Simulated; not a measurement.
**Band-structure calculation, with input and output: ZnO**

ZnO (P4₂/mnm, 8 atoms in the cell), computed with DFT, PBE, plane waves, PAW, no spin polarisation.

The structure derives from a Materials Project entry. The geometry comes from this level: r2SCAN. Figures and captions count atoms from 1; the log counts them from 0 in places.

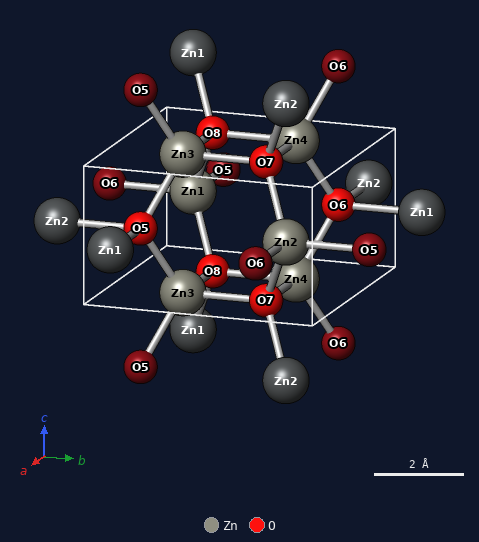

The structure as given in the input (ball-and-stick view of the cell of the calculation, seen slightly off an axis; neighbours outside the cell are drawn fainter; atoms are numbered from 1 in the order of the input). An atom can appear more than once, as a periodic image.

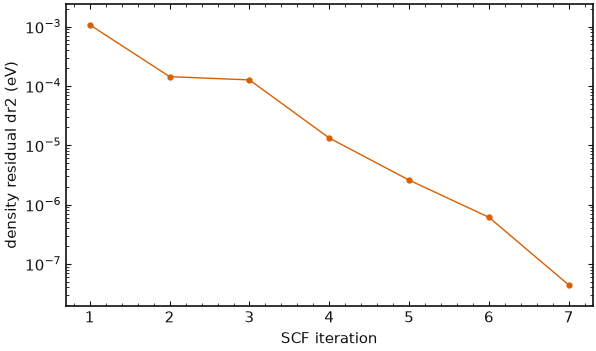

Convergence of the self-consistent field: density residual dr2 against the SCF iteration. The residual falls at every step.

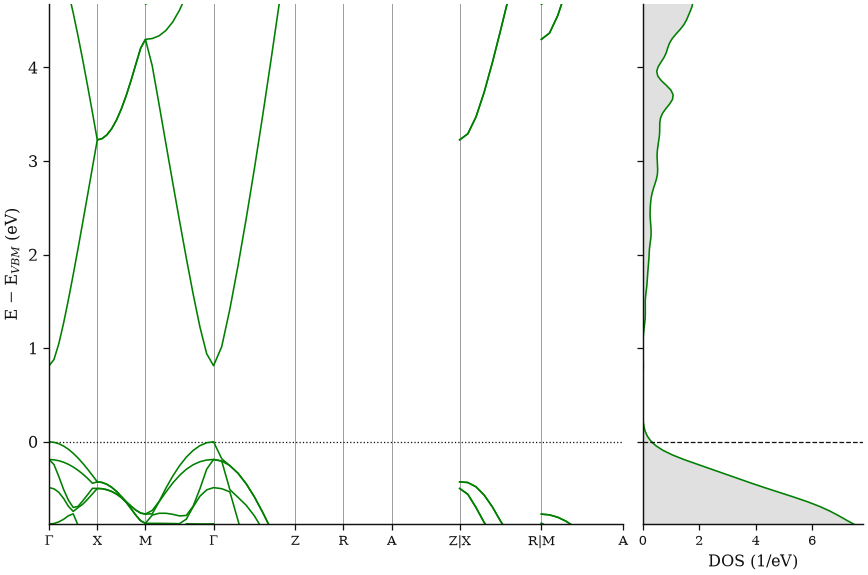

Band structure along Γ–X–M–Γ–Z–R–A–Z|X–R|M–A and density of states (the curve is built from the levels of the k mesh with Gaussians 0.3 eV wide, which also blur the band edges), with energies from the valence-band top. There is a gap of 0.81 eV on this path, direct, at Γ.

The input that produced these results follows, with the program's output.

**The input**
```yaml
crystal:
  lattice:
    - [5.5131257219, 0.0, 0.0]
    - [0.0, 5.5131257219, 0.0]
    - [0.0, 0.0, 3.2487918667]
  atoms:
    - { symbol: Zn, position: [0.1817941389, 0.1817941389, 0.5] }
    - { symbol: Zn, position: [0.8182058611, 0.8182058611, 0.5] }
    - { symbol: Zn, position: [0.6817941389, 0.3182058611, 0.0] }
    - { symbol: Zn, position: [0.3182058611, 0.6817941389, 0.0] }
    - { symbol: O, position: [0.8174782389, 0.1825217611, 0.5] }
    - { symbol: O, position: [0.1825217611, 0.8174782389, 0.5] }
    - { symbol: O, position: [0.6825217611, 0.6825217611, 0.0] }
    - { symbol: O, position: [0.3174782389, 0.3174782389, 0.0] }
kpoints:
  mp_grid: { grid: [6, 6, 8] }
  band_path:
    path:
      - [[0.0, 0.0, 0.0], [5.661603185162e-52, 0.5, 0.0], [0.5, 0.5, 0.0], [0.0, 0.0, 0.0], [0.0, 0.0, 0.5], [5.661603185162e-52, 0.5, 0.5], [0.5, 0.5, 0.5], [0.0, 0.0, 0.5]]
      - [[5.661603185162e-52, 0.5, 0.0], [5.661603185162e-52, 0.5, 0.5]]
      - [[0.5, 0.5, 0.0], [0.5, 0.5, 0.5]]
    npoints: 10
hamiltonian:
  xc: pbe
scf:
  occupations: { method: fermi_dirac, width: 0.02 }
  n_extra_bands: 6
output:
  forces: true
  stress: true
  eigenvalues: true
```

Command:
```bash
dft run input.yaml --threads 4 --pin off --max-ram 6451MiB --backend cpu --events-out ev --progress --plain --runs-dir out
```

**What the program printed**
```
scf.n_extra_bands = 6 over 36 filled bands (N_el = 72.0): the run solves 42 bands
Engine: dft, x86_64-unknown-linux-gnu
Pseudopotentials: kind: paw
Pseudopotential: Zn, paw, valence charge 12, recommended cutoff 420 eV (normal), Zn.paw
Pseudopotential: O, paw, valence charge 6, recommended cutoff 420 eV (normal), O.paw
Functional definition: PBE
  parameter kappa = 0.804
  parameter beta = 0.06672455060314922
  exchange = pbe_x(kappa = kappa, mu = beta*pi^2/3)
  correlation = pbe_c(beta = beta)
Crystal: 8 atoms, lattice volume = 98.746 Å³
Basis set: ecut = 420 eV, 1919 PW (Γ), exchange–correlation on 80×80×48 points (8 copies of the dense FFT grid, shifted against one another)
Bands: 42, of which v1, the nominal top of the filled ones, is band 36 counted from 1 (35 counted from 0)
Symmetry: 16 space group operations
Space group: P42/mnm (ITA 136), of the structure as read, at distance tolerance 4.6e-5 Å
k-points: 50 of 288
Non-local potential: Zn, projectors of the file, l = 0: 2, l = 1: 2, l = 2: 3, l = 3: 1
Non-local potential: O, projectors of the file, l = 0: 2, l = 1: 2, l = 2: 1
PAW form: soft (Blöchl's): semilocal exchange-correlation on the pseudo side does not see the compensation charge
PAW one-centre angular grid: Zn, 590 points (default); XC on 64 Gauss nodes
PAW one-centre angular grid: O, 110 points (default); XC on 64 Gauss nodes
Initial density: superposition of atomic densities (neutral atoms: chi_scale 0, normalization atom), corrected by the library's trained network
Initial wavefunctions: pseudopotential atomic-orbital guess
Functional: x = pbe(κ = 0.804, μ = 0.2195149727645171), c = pbe(β = 0.06672455060314922)
SCF iter   1: F=—  HF=-15547.127186 eV  |F-HF|=—  |Δ(HF+E_count)|=         —  Δρ=1.45e-3  dr2=1.07e-3  ethr=1.77e-3  ⟨swp⟩=6.3  Hψ=7943  notcnv=0
preconditioner: auto → Resta (q_TF=auto, 2.588 Å⁻¹)  ε∞=8.0  [insulator: Δε(μ)=0.820 eV  Ē_g=11.977 eV  σ=0.020 eV  W_gap=1.00  n_scr=38 (ndim 8)  ℏωp=31.7 eV  f_vac=0.068  D(μ)=0.00/eV (n_scr^D=0)  ε∞_Penn≈8.0]
SCF iter   2: F=—  HF=-15547.129783 eV  |F-HF|=—  |Δ(HF+E_count)|=   2.60e-3  Δρ=5.77e-4  dr2=1.43e-4  ethr=1.49e-6  ⟨swp⟩=2.5  Hψ=4659  notcnv=0  defer=51
SCF iter   3: F=—  HF=-15547.129843 eV  |F-HF|=—  |Δ(HF+E_count)|=   5.96e-5  Δρ=4.15e-4  dr2=1.26e-4  ethr=1.99e-7  ⟨swp⟩=2.0  Hψ=3610  notcnv=0  defer=51
SCF iter   4: F=—  HF=-15547.129903 eV  |F-HF|=—  |Δ(HF+E_count)|=   5.99e-5  Δρ=1.24e-4  dr2=1.32e-5  ethr=1.75e-7  ⟨swp⟩=2.5  Hψ=3626  notcnv=0  defer=51
SCF iter   5: F=—  HF=-15547.129931 eV  |F-HF|=—  |Δ(HF+E_count)|=   2.85e-5  Δρ=5.45e-5  dr2=2.58e-6  ethr=1.83e-8  ⟨swp⟩=2.0  Hψ=3600  notcnv=0  defer=51
SCF iter   6: F=—  HF=-15547.129932 eV  |F-HF|=—  |Δ(HF+E_count)|=   7.36e-7  Δρ=2.59e-5  dr2=6.09e-7  ethr=3.59e-9  ⟨swp⟩=2.0  Hψ=3755  notcnv=0  defer=51
SCF iter   7: F=-15547.129932 eV  HF=-15547.129932 eV  |F-HF|=3.36e-8  |Δ(HF+E_count)|=   3.07e-8  Δρ=6.26e-6  dr2=4.40e-8  ethr=1.39e-10  ⟨swp⟩=6.0  Hψ=9195  notcnv=0
SCF 1 converged in 7 iterations: F = -15547.129932 eV  dr2 = 4.40e-8
  greatest PAW one-centre occupation: 0.987 electrons in one spin orbital (limit 2), on the Zn atom at site 1 (counted from 0), in its partial waves of l = 2
NSCF: frozen V_eff on 93 k-points
SCF converged after 7 iterations
Free energy (F): -15547.129932 eV
Harris-Foulkes:  -15547.129932 eV  (|F-HF|=3.36e-8)
Internal energy: -15547.129932 eV  (E = F + TS)
E sigma→0 (E₀):  -15547.129932 eV
Fermi energy:    7.263841 eV
--- Per-component energies (eV) ---
  E_band       = 99.051519
  E_kinetic    = 1224.502371
  E_local      = -8312.370975  (includes V_loc(G=0)·N_el)
  E_nonlocal   = 2670.794361
  E_hartree    = 3427.274557
  E_xc         = -840.197205
  E_vxc        = -580.056315  (∫ρ·V_xc dr)
  E_paw        = -7960.827396  (= ΣΔE_a)
  E_vpaw       = -1758.372390  (= ΣTr[D̂ρ^β])
  E_aug_tail   = 0.008280  (compensation charges beyond the density's cutoff)
  E_ewald      = -5756.313926
  E_smearing   = -0.000000  (= −TS)
  E_closure    = 0.000000  (closes the sum)
  Σ components = -15547.129932   (vs F -15547.129932, Δ=0.00e0)
--- Forces (eV/Å), atoms counted from 1 ---
  atom   1  Zn     0.03213501     0.03213501     0.00000000
  atom   2  Zn    -0.03213501    -0.03213501     0.00000000
  atom   3  Zn     0.03213501    -0.03213501     0.00000000
  atom   4  Zn    -0.03213501     0.03213501     0.00000000
  atom   5  O     -0.01404788     0.01404788     0.00000000
  atom   6  O      0.01404788    -0.01404788     0.00000000
  atom   7  O      0.01404788     0.01404788     0.00000000
  atom   8  O     -0.01404788    -0.01404788     0.00000000
  max |Σ_I F_I| component: 1.56e-17 eV/Å
--- Stress (GPa, compression-positive) ---
        5.631337       0.000000       0.000000
        0.000000       5.631337       0.000000
        0.000000       0.000000       5.971250
  P = ⅓ Tr σ = 5.7446 GPa (57.446 kbar)
--- Band table (eV; the first three rows and the last of 50) ---
  k-point 0: bands = ["-11.2992", "-10.5778", "-10.5778", "-10.4856", "0.4822", "0.7122", "0.8409", "1.1123", "1.1123", "1.2880", "1.2880", "1.3882", "1.7449", "1.8665", "1.8665", "2.0469", "2.0781", "2.1131", "2.2225", "2.4211", "2.4211", "2.4830", "2.5956", "2.6352", "2.6352", "3.2174", "3.4096", "3.4096", "4.4770", "5.6593", "5.9763", "5.9763", "6.3652", "6.6660", "6.6660", "6.8551", "7.6681", "12.1515", "12.1515", "13.8038", "14.2265", "15.4675"]
  k-point 1: bands = ["-11.2369", "-10.5464", "-10.5464", "-10.4825", "0.6365", "0.7192", "0.8362", "1.1768", "1.1768", "1.2774", "1.2774", "1.4083", "1.7816", "1.8854", "1.8854", "1.9261", "2.0790", "2.1014", "2.1969", "2.3499", "2.4152", "2.4152", "2.6377", "2.6377", "3.0020", "3.2013", "3.4407", "3.4407", "4.0580", "5.4757", "5.6449", "5.6449", "6.1745", "6.2934", "6.5629", "6.5629", "8.5011", "12.5881", "12.5881", "14.2500", "14.3293", "15.3212"]
  k-point 2: bands = ["-11.0704", "-10.4880", "-10.4695", "-10.4695", "0.6245", "1.0108", "1.0136", "1.2018", "1.2018", "1.3837", "1.3837", "1.4566", "1.7168", "1.8654", "1.9885", "1.9885", "2.1019", "2.1426", "2.1523", "2.2796", "2.4076", "2.4076", "2.6099", "2.6099", "3.0463", "3.3398", "3.4487", "3.4487", "3.6278", "4.8382", "5.0519", "5.0519", "5.4273", "6.0627", "6.2659", "6.2659", "9.7741", "13.5777", "13.5777", "14.3448", "14.9665", "14.9795"]
  k-point 49: bands = ["-10.6232", "-10.6232", "-10.3778", "-10.3778", "0.6680", "0.6680", "0.8071", "0.8071", "1.3966", "1.3966", "1.5000", "1.5000", "1.5669", "1.5669", "1.6297", "1.6297", "2.4317", "2.4317", "2.4558", "2.4558", "2.5340", "2.5340", "2.6599", "2.6599", "2.9312", "2.9312", "3.2908", "3.2908", "4.7162", "4.7162", "5.4326", "5.4326", "5.4792", "5.4792", "5.5084", "5.5084", "12.4051", "12.4051", "12.8484", "12.8484", "14.8061", "14.8061"]
```

**Summary**

| quantity | value |
| --- | --- |
| outcome | converged |
| space group (tolerance 0.01 Å) | P4₂/mnm (136) |
| electrons treated | 72 |
| free energy | −15547.1299 eV |
| Fermi energy | 7.264 eV |
| gap on the k-point mesh | 0.81 eV |
| pressure | 5.74 GPa |
| largest force (length of the vector) | 0.045 eV/Å |
| hardware | 4 threads of Intel Xeon (Granite Rapids), 96 GiB of memory available, shared host |
| wall time | 3.2 s (CPU time 11 s) |
| peak memory | 0.53 GiB |

**Notes**

The cell is under a pressure of 5.7 GPa at this level, so it is not at its volume of zero pressure.
